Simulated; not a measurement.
Take the following structure.

```
CELL_PARAMETERS angstrom
2.57527 0.00000 0.00000
0.00000 2.57527 0.00000
0.00000 0.00000 3.53590
ATOMIC_POSITIONS crystal
Ni 0.00000 0.00000 0.00000
Ni 0.50000 0.50000 0.50000
```

Q: Give a crystallographic description of this input.

A: The element is nickel. The structure has I4/mmm (No. 139) symmetry and a body-centred tetragonal lattice. The cell holds two atoms. The neighbours of Ni are twelve Ni in a cuboctahedral arrangement at 2.54 to 2.58 Å. The bonds build a three-dimensional framework.

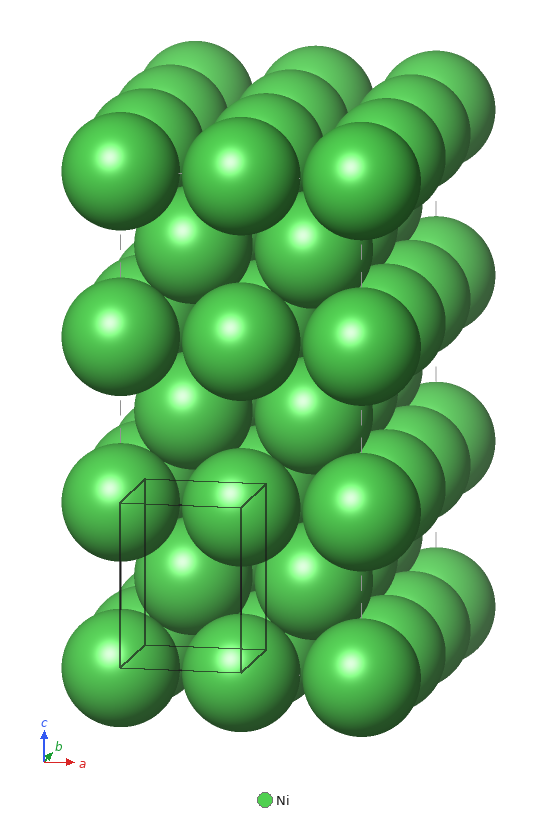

Drawn in the space-filling manner and seen slightly off an axis. Solid lines give the conventional unit cell, repeated here 2×3×3 times. Colours: nickel green.

Starting structure: a structure as deposited in the Crystallography Open Database. The cell was then strained or its atoms displaced on purpose. An electronic-structure calculation with the program was run on it.

At this level of theory the cell isn't at rest (stretched, at -12 GPa), so its distances can differ from those at equilibrium, the more so the softer the solid.

Timing: the PBE single point behind this took 30 s on one thread of Arm Neoverse V2, with a peak memory of 0.5 GiB. Command: `dft run input.yaml --threads 1 --pin off --max-ram 2560MiB --backend cpu --events-out ev --progress --plain --runs-dir out`. The host was shared, and the program was a development build.
